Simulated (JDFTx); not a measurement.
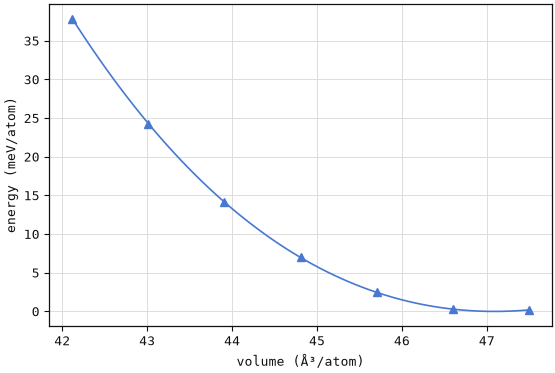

Energy against volume for I, space group C2/m (No. 12).

A third-order Birch–Murnaghan fit gives V0 = 47.09 Å³/atom, B0 = 18.1 GPa and B′ = 5.6. The energy falls from 37.87 meV/atom at volume 42.12 Å³/atom to 0.19 meV/atom at 47.49 Å³/atom.

Computed with JDFTx 1.7.0 (patched build): plane-wave DFT, no spin polarisation; energies at scaled volumes of the given cell, shape and fractions fixed, counted from the fit's minimum, third-order Birch-Murnaghan fit. Level: PBE.

- k mesh: 7×7×11
- occupations: Fermi–Dirac
- smearing width: 0.05 eV
- potentials: PseudoDojo SR PBE 0.5 standard
- wave cutoff: 952.4 eV
- density cutoff: 3810 eV

Structure:
```xyz
1
Lattice="2.5383 -3.7066 0.0000 2.5383 3.7066 0.0000 -1.6209 0.0000 2.3811" Properties=species:S:1:pos:R:3 pbc="T T T"
I     1.7279    0.0000    1.1905
```

Keep in mind: the atomic fractions, and in a volume scan the shape, are frozen while scaling, which makes layered, chain and framework solids too stiff.
